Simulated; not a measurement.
## WS2: a failed or faulty run and its cure

System: WS2 (3 atoms in the cell, total charge +6).
Method of the first run: DFT, PBEsol, plane waves, PAW, no spin polarisation.

The structure derives from an entry of the Crystallography Open Database. Some settings of this run were made unusual or wrong on purpose. Text and figures count atoms from 1; the logs count them from 0 in places.

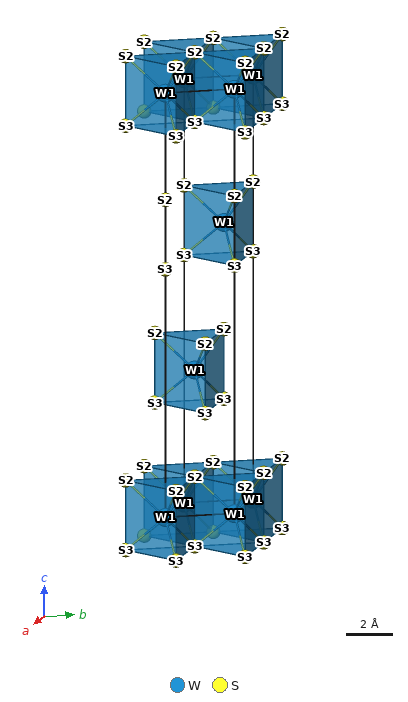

**Figure 1.** The input geometry (polyhedral view of the cell 3 times as large as that of the calculation, set on its symmetry axes, seen slightly off an axis; polyhedra are completed across the faces of the cell; atoms are numbered from 1 in the order of the input).

**Input file, the first run**
```yaml
crystal:
  lattice:
    - [1.5738034023, 0.9086358179, 6.3704647422]
    - [-1.5738034023, 0.9086358179, 6.3704647422]
    - [0.0, -1.8172716359, 6.3704647422]
  atoms:
    - { symbol: W, position: [0.9993284863, 0.9993284863, 0.9993284863] }
    - { symbol: S, position: [0.7479630314, 0.7479630314, 0.7479630314] }
    - { symbol: S, position: [0.5840084823, 0.5840084823, 0.5840084823] }
basis:
  ecutwfc: 420
kpoints:
  mp_grid: { grid: [12, 12, 12] }
hamiltonian:
  xc: pbesol
scf:
  occupations: { method: gaussian, width: 0.05 }
  max_iter: 50
output:
  forces: true
  eigenvalues: true
  stress: true
total_charge: 6
```

Command:
```bash
dft run input.yaml --threads 2 --pin off --max-ram 5120MiB --backend cpu --events-out ev --progress --plain --runs-dir out
```

Hardware: 2 threads of Intel Xeon (Granite Rapids), 176 GiB of memory available, shared host.

**Output, shortened to warnings, some set-up lines, iterations and results (the first run)**
```
Basis set: ecut = 420 eV, 1047 PW (Γ), FFT grids on a1−a3, a2−a3, a3, exchange–correlation on 48×48×90 points (8 copies of the dense FFT grid, shifted against one another)
Symmetry: 6 space group operations
k-points: 189 of 1728 (time reversal used)
Initial density: superposition of atomic densities (neutral atoms scaled as one to the charged cell's electrons: chi_scale 0, normalization atom), corrected by the library's trained network
[...]
SCF iter   1: F=—  HF=-12206.169341 eV  |F-HF|=—  |Δ(HF+E_count)|=         —  Δρ=6.09e-1  dr2=4.84e2  ethr=1.77e-3  ⟨swp⟩=11.3  Hψ=27514  notcnv=0
SCF iter   2: F=—  HF=-12149.612248 eV  |F-HF|=—  |Δ(HF+E_count)|=    5.66e1  Δρ=5.14e-1  dr2=3.21e2  ethr=1.77e-3  ⟨swp⟩=13.7  Hψ=23702  notcnv=0  defer=100
SCF iter   3: F=—  HF=-12088.420235 eV  |F-HF|=—  |Δ(HF+E_count)|=    6.12e1  Δρ=2.06e-1  dr2=4.44e1  ethr=1.77e-3  ⟨swp⟩=10.3  Hψ=16609  notcnv=0  defer=89
SCF iter   4: F=—  HF=-12080.241462 eV  |F-HF|=—  |Δ(HF+E_count)|=    8.18e0  Δρ=6.15e-2  dr2=3.22e0  ethr=1.77e-3  ⟨swp⟩=9.3  Hψ=12840  notcnv=0  defer=103
SCF iter   5: F=—  HF=-12080.555081 eV  |F-HF|=—  |Δ(HF+E_count)|=   3.14e-1  Δρ=6.46e-2  dr2=3.47e0  ethr=1.77e-3  ⟨swp⟩=5.8  Hψ=10378  notcnv=0  defer=56
SCF iter   6: F=—  HF=-12079.763996 eV  |F-HF|=—  |Δ(HF+E_count)|=   7.91e-1  Δρ=2.82e-2  dr2=8.00e-1  ethr=1.77e-3  ⟨swp⟩=5.0  Hψ=6879  notcnv=0  defer=33
SCF iter   7: F=—  HF=-12079.548979 eV  |F-HF|=—  |Δ(HF+E_count)|=   2.15e-1  Δρ=7.41e-3  dr2=4.01e-2  ethr=1.77e-3  ⟨swp⟩=3.9  Hψ=6510  notcnv=0  defer=19
SCF iter   8: F=—  HF=-12079.536550 eV  |F-HF|=—  |Δ(HF+E_count)|=   1.24e-2  Δρ=1.93e-3  dr2=4.38e-3  ethr=2.00e-4  ⟨swp⟩=3.1  Hψ=5547  notcnv=0  defer=34
SCF iter   9: F=—  HF=-12079.535557 eV  |F-HF|=—  |Δ(HF+E_count)|=   9.93e-4  Δρ=2.89e-4  dr2=9.49e-5  ethr=2.19e-5  ⟨swp⟩=2.7  Hψ=4527  notcnv=0  defer=20
SCF iter  10: F=—  HF=-12079.535615 eV  |F-HF|=—  |Δ(HF+E_count)|=   5.83e-5  Δρ=1.04e-4  dr2=1.38e-5  ethr=4.75e-7  ⟨swp⟩=2.6  Hψ=4513  notcnv=0  defer=20
SCF iter  11: F=—  HF=-12079.535614 eV  |F-HF|=—  |Δ(HF+E_count)|=   1.44e-6  Δρ=2.07e-5  dr2=2.16e-7  ethr=6.91e-8  ⟨swp⟩=2.3  Hψ=3686  notcnv=0  defer=20
SCF iter  12: F=-12079.535614 eV  HF=-12079.535614 eV  |F-HF|=2.08e-8  |Δ(HF+E_count)|=   5.70e-8  Δρ=4.90e-6  dr2=2.94e-8  ethr=5.00e-10  ⟨swp⟩=13.8  Hψ=23970  notcnv=0
SCF 1 converged in 12 iterations: F = -12079.535614 eV  dr2 = 2.94e-8
SCF converged after 12 iterations
Free energy (F): -12079.535614 eV
Harris-Foulkes:  -12079.535614 eV  (|F-HF|=2.08e-8)
Internal energy: -12079.532625 eV  (E = F + TS)
E sigma→0 (E₀):  -12079.534119 eV
Entropy (-TS):   -0.002989 eV (-0.996 meV/atom)
Fermi energy:    6.175749 eV
--- Per-component energies (eV) ---
  E_band       = -298.633043
  E_kinetic    = 537.723690
  E_local      = -1825.281462  (includes V_loc(G=0)·N_el)
  E_nonlocal   = 46.454338
  E_hartree    = 695.543902
  E_xc         = -385.454494
  E_vxc        = -320.420864  (∫ρ·V_xc dr)
  E_paw        = -9595.200713  (= ΣΔE_a)
  E_vpaw       = -128.203366  (= ΣTr[D̂ρ^β])
  E_aug_tail   = -0.000062  (compensation charges beyond the density's cutoff)
  E_ewald      = -1553.663515
  E_core_change = 0.345691  (= ΣΔE_core)
  E_smearing   = -0.002989  (= −TS)
  E_closure    = -0.000000  (closes the sum)
  E_deformation_potential = 104.178444  (in the stress; not in F)
  Σ components = -12079.535614   (vs F -12079.535614, Δ=0.00e0)
--- Forces (eV/Å), atoms counted from 1 ---
  atom   1  W      0.00000000    -0.00000000     0.00738847
  atom   2  S      0.00000000    -0.00000000     9.43557878
  atom   3  S      0.00000000     0.00000000    -9.44292107
  max |Σ_I F_I| component: 4.62e-5 eV/Å
--- Stress (GPa, compression-positive) ---
       34.601309       0.000000      -0.000000
        0.000000      34.601309       0.000000
        0.000000       0.000000       5.116820
  P = ⅓ Tr σ = 24.7731 GPa (247.731 kbar)
```

Question: Diagnose this run and give a change of the input that cures it.

Answer: A setting was made wrong on purpose: a charge that the system can't hold (`total_charge`). So large a charge makes the cell unphysical, and its energy depends on the uniform background. The run converged all the same; its numbers are those of the faulty input and shouldn't be used.

A run of the same system that converges differs from this input as follows (lines with − go, lines with + come):
```diff
-  max_iter: 50
-total_charge: 6
```

**Output, shortened to warnings, some set-up lines, iterations and results (the second run)**
```
Basis set: ecut = 420 eV, 1047 PW (Γ), FFT grids on a1−a3, a2−a3, a3, exchange–correlation on 48×48×90 points (8 copies of the dense FFT grid, shifted against one another)
Symmetry: 6 space group operations
k-points: 189 of 1728 (time reversal used)
Initial density: superposition of atomic densities (neutral atoms: chi_scale 0, normalization atom), corrected by the library's trained network
[...]
SCF iter   1: F=—  HF=-12029.085522 eV  |F-HF|=—  |Δ(HF+E_count)|=         —  Δρ=8.80e-3  dr2=7.96e-2  ethr=1.77e-3  ⟨swp⟩=6.0  Hψ=18913  notcnv=0
SCF iter   2: F=—  HF=-12029.114154 eV  |F-HF|=—  |Δ(HF+E_count)|=   2.86e-2  Δρ=1.11e-2  dr2=2.44e-1  ethr=3.06e-4  ⟨swp⟩=3.4  Hψ=7677  notcnv=0  recentre
SCF iter   3: F=—  HF=-12029.075038 eV  |F-HF|=—  |Δ(HF+E_count)|=   3.91e-2  Δρ=3.44e-3  dr2=5.05e-3  ethr=3.06e-4  ⟨swp⟩=3.0  Hψ=5697  notcnv=0
SCF iter   4: F=—  HF=-12029.076211 eV  |F-HF|=—  |Δ(HF+E_count)|=   1.17e-3  Δρ=9.54e-4  dr2=1.86e-4  ethr=1.94e-5  ⟨swp⟩=2.1  Hψ=5363  notcnv=0
SCF iter   5: F=—  HF=-12029.076425 eV  |F-HF|=—  |Δ(HF+E_count)|=   2.14e-4  Δρ=2.71e-4  dr2=4.69e-5  ethr=7.14e-7  ⟨swp⟩=2.0  Hψ=4625  notcnv=0
SCF iter   6: F=—  HF=-12029.076456 eV  |F-HF|=—  |Δ(HF+E_count)|=   3.05e-5  Δρ=1.34e-4  dr2=1.91e-5  ethr=1.81e-7  ⟨swp⟩=2.0  Hψ=4716  notcnv=0
SCF iter   7: F=—  HF=-12029.076455 eV  |F-HF|=—  |Δ(HF+E_count)|=   3.53e-7  Δρ=6.06e-5  dr2=3.68e-6  ethr=7.33e-8  ⟨swp⟩=1.0  Hψ=3219  notcnv=0
SCF iter   8: F=—  HF=-12029.076455 eV  |F-HF|=—  |Δ(HF+E_count)|=   1.88e-7  Δρ=1.29e-5  dr2=1.01e-7  ethr=1.42e-8  ⟨swp⟩=2.6  Hψ=4409  notcnv=0
SCF iter   9: F=-12029.076455 eV  HF=-12029.076455 eV  |F-HF|=1.12e-9  |Δ(HF+E_count)|=   3.40e-8  Δρ=2.51e-6  dr2=2.24e-9  ethr=3.85e-10  ⟨swp⟩=5.2  Hψ=12201  notcnv=0
SCF 1 converged in 9 iterations: F = -12029.076455 eV  dr2 = 2.24e-9
SCF converged after 9 iterations
Free energy (F): -12029.076455 eV
Harris-Foulkes:  -12029.076455 eV  (|F-HF|=1.12e-9)
Internal energy: -12029.076455 eV  (E = F + TS)
E sigma→0 (E₀):  -12029.076455 eV
Fermi energy:    11.628774 eV
--- Per-component energies (eV) ---
  E_band       = -200.543947
  E_kinetic    = 666.958771
  E_local      = -1904.172008  (includes V_loc(G=0)·N_el)
  E_nonlocal   = 60.337223
  E_hartree    = 764.410609
  E_xc         = -458.762597
  E_vxc        = -415.066600  (∫ρ·V_xc dr)
  E_paw        = -9604.530563  (= ΣΔE_a)
  E_vpaw       = -137.422148  (= ΣTr[D̂ρ^β])
  E_aug_tail   = -0.000066  (compensation charges beyond the density's cutoff)
  E_ewald      = -1553.663515
  E_core_change = 0.345691  (= ΣΔE_core)
  E_smearing   = -0.000000  (= −TS)
  E_closure    = 0.000000  (closes the sum)
  Σ components = -12029.076455   (vs F -12029.076455, Δ=0.00e0)
--- Forces (eV/Å), atoms counted from 1 ---
  atom   1  W      0.00000000    -0.00000000     0.00007901
  atom   2  S      0.00000000     0.00000000    -0.00057451
  atom   3  S     -0.00000000    -0.00000000     0.00050382
  max |Σ_I F_I| component: 8.32e-6 eV/Å
--- Stress (GPa, compression-positive) ---
       -0.021779       0.000000       0.000000
        0.000000      -0.021779      -0.000000
        0.000000      -0.000000       0.008548
  P = ⅓ Tr σ = -0.0117 GPa (-0.117 kbar)
```

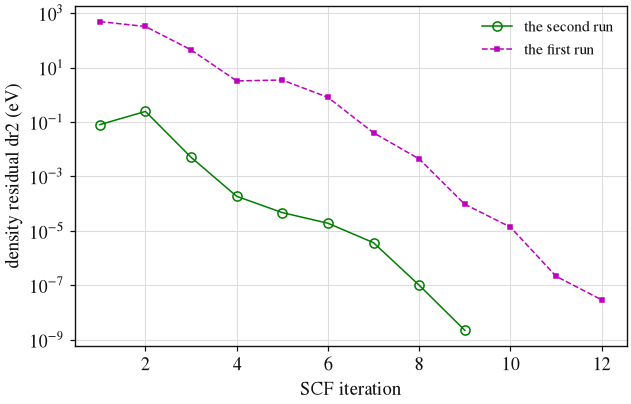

**Figure 2.** Convergence of the two runs: density residual dr2 against the SCF iteration. The second run takes 9 iterations in all, and the first run takes 12.

**The two runs side by side**

```tsv
quantity	the first run	the second run
outcome	converged	converged
free energy per atom (eV)	−4026.5119	−4009.6922
energy per atom, smearing taken to zero (eV)	−4026.5114	−4009.6922
gap on the mesh (eV)	0.00	1.15
pressure (GPa)	24.77	−0.01
largest force (eV/Å)	9.443	0.001
SCF iterations	12	9
irreducible k-points	189	189
plane waves at Γ	1047	1047
wall time (shared host)	17 s	5 s
```

The total energies belong to different systems, so their difference says nothing on which is more stable or more accurate. A gap of 1.15 eV opens on the mesh, where the first run has none. The pressure goes from 24.77 to −0.01 GPa. The largest force goes from 9.443 to 0.001 eV/Å. A charged cell is computed with a uniform neutralising background, so its energy and pressure depend on the cell and aren't those of a real crystal. The SCF takes 9 iterations against 12. On the same kind of shared host the second run took about 0.3 times as long.

Notes on the second run: Spin–orbit coupling is left out, which matters for W.
